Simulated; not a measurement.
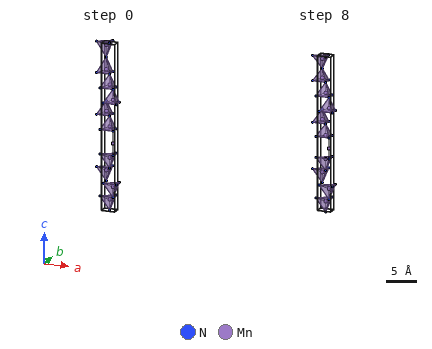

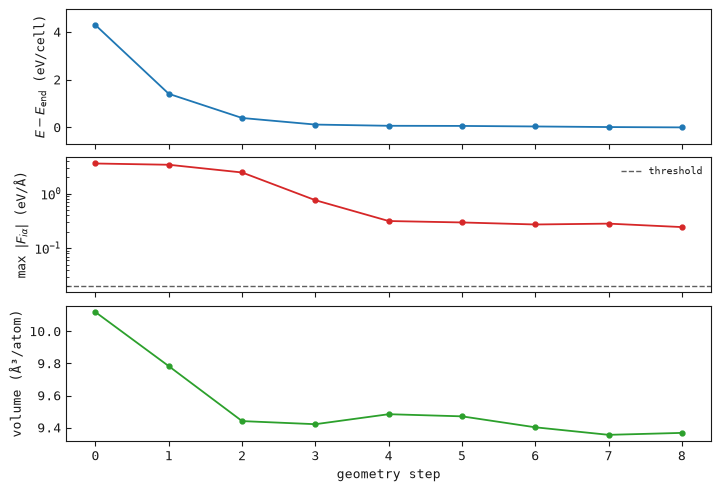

First and last geometry of a relaxation of an interface cell of composition MnN, with the history of the run. A polyhedral model of the cell of the calculation (origin shifted), seen slightly off an axis.

Case: symmetric tilt boundary Sigma 3 (1 1 1), mirror between planes, shift [0, 0].

Method: DFT PBEsol, scalar-relativistic, plane waves, PAW.

Input
```yaml
crystal:
  lattice:
    - [2.9715097587, 0.0, 0.0]
    - [-1.4857548793, 2.5734029386, 0.0]
    - [0.0, 0.0, 29.1147306978]
  atoms:
    - { symbol: "N", position: [0.6666666667, 0.3333333333, 0.0937916667] }
    - { symbol: "N", position: [0.3333333333, 0.6666666667, 1.0] }
    - { symbol: Mn, position: [0.3333333333, 0.6666666667, 0.0729583333] }
    - { symbol: Mn, position: [0.6666666667, 0.3333333333, 0.1562916667] }
    - { symbol: "N", position: [0.0, 1.0, 0.177125] }
    - { symbol: Mn, position: [0.0, 1.0, 0.239625] }
    - { symbol: "N", position: [0.6666666667, 0.3333333333, 0.3437916667] }
    - { symbol: "N", position: [0.3333333333, 0.6666666667, 0.2604583333] }
    - { symbol: Mn, position: [0.3333333333, 0.6666666667, 0.3229583333] }
    - { symbol: Mn, position: [0.6666666667, 0.3333333333, 0.4062916667] }
    - { symbol: "N", position: [0.0, 1.0, 0.427125] }
    - { symbol: Mn, position: [0.0, 1.0, 0.5] }
    - { symbol: "N", position: [0.6666666667, 0.3333333333, 0.9062083333] }
    - { symbol: Mn, position: [0.3333333333, 0.6666666667, 0.9270416667] }
    - { symbol: Mn, position: [0.6666666667, 0.3333333333, 0.8437083333] }
    - { symbol: "N", position: [0.0, 1.0, 0.822875] }
    - { symbol: Mn, position: [0.0, 1.0, 0.760375] }
    - { symbol: "N", position: [0.6666666667, 0.3333333333, 0.6562083333] }
    - { symbol: "N", position: [0.3333333333, 0.6666666667, 0.7395416667] }
    - { symbol: Mn, position: [0.3333333333, 0.6666666667, 0.6770416667] }
    - { symbol: Mn, position: [0.6666666667, 0.3333333333, 0.5937083333] }
    - { symbol: "N", position: [0.0, 1.0, 0.572875] }
basis:
  ecutwfc: 420
kpoints:
  mp_grid: { grid: [15, 15, 2] }
hamiltonian:
  xc: pbesol
scf:
  occupations: { method: gaussian, width: 0.1 }
output:
  forces: true
  stress: true
  eigenvalues: true
  populations: true
relax:
  adjacent_minimum: "off"
  f_tol: 0.02
  max_steps: 60
  cell: { fix: [a, b, alpha, beta, gamma], stress_tol: 0.1 }
```

Command:
```bash
dft run input.yaml --threads 2 --pin off --max-ram 5120MiB --backend cpu --events-out ev --progress --plain --runs-dir out
```

What do the curves and the structures tell?

The run was cut off at its time limit before it had confirmed the relaxation, so the last structure need not be the relaxed one. The largest moves relative to the cell, 0.44 Å, are those of Mn10 and Mn21. Mn21 goes along −c. Largest moves by element: Mn 0.44 Å, N 0.33 Å. The drawn cell changes as follows: a = b unchanged at 2.972 Å, c 29.115 → 26.950 Å (−7.4 %); the volume changes by −7.4 %. Some distances before and after: Mn10–Mn12 3.223 → 2.697 Å, N2–Mn14 2.124 → 1.654 Å, Mn12–N22 2.122 → 1.821 Å, N18–Mn21 1.820 → 1.960 Å. Bond angles that change, for instance: Mn10–N11–Mn12 109.5° → 98.6°, N7–Mn10–N11 109.5° → 98.6°, N11–Mn10–N11 109.5° → 117.8°. After 8 geometry steps the energy has fallen by 4.284 eV per cell of the calculation. The largest force component goes from 3.6 to 0.24 eV/Å. Pressure: −10.11 GPa at the start and 6.31 GPa at the end.

The PBEsol cell relaxation behind this (22 atoms in its input) was stopped at its time limit after 14 min of wall time on 2 threads of AMD EPYC 9R14 (Zen 4), with a peak memory of 1.5 GiB. The host was shared, and the program was a development build.
